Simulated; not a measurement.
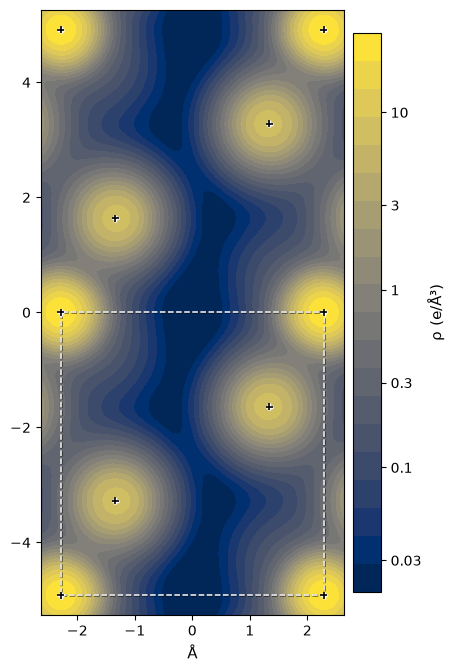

The valence charge density (pseudo) on a plane through atoms (crosses mark nuclei in the plane).

The calculation used Kohn-Sham DFT of a periodic cell, PBE, built-in PAW.

Candidates:
A. MnO2, a = 2.84 Å, b = 2.84 Å, c = 4.57 Å, α = 90.00°, β = 90.00°, γ = 120.00°. Space group P-3m1; a cell that goes back to a database of computed crystals (as listed there, or changed since), not necessarily the ambient phase; not relaxed (largest force 0.5 eV/Å); computed pressure about 9 GPa in this cell; spin-polarised.
B. YZn, a = 3.49 Å, b = 3.49 Å, c = 3.49 Å, α = 90.00°, β = 90.00°, γ = 90.00°. Space group Pm-3m; computed pressure about 6 GPa in this cell.
C. HfN, a = 4.51 Å, b = 4.51 Å, c = 4.51 Å, α = 90.00°, β = 90.00°, γ = 90.00°. Space group Fm-3m; computed pressure about 7 GPa in this cell.

### Which system is this?

Candidate A: MnO2 on the (110) plane of the conventional cell, which holds Mn and O. Mn–O (1.89 Å): ρ is about 0.83 e/Å³ halfway.

Timing: 3 timed runs behind this (PBE single point; inputs of 2 to 3 atoms) took 1.1 to 5.2 s of wall time each, on 2 threads of Arm Neoverse V1. The hosts were shared, and the program was a development build.
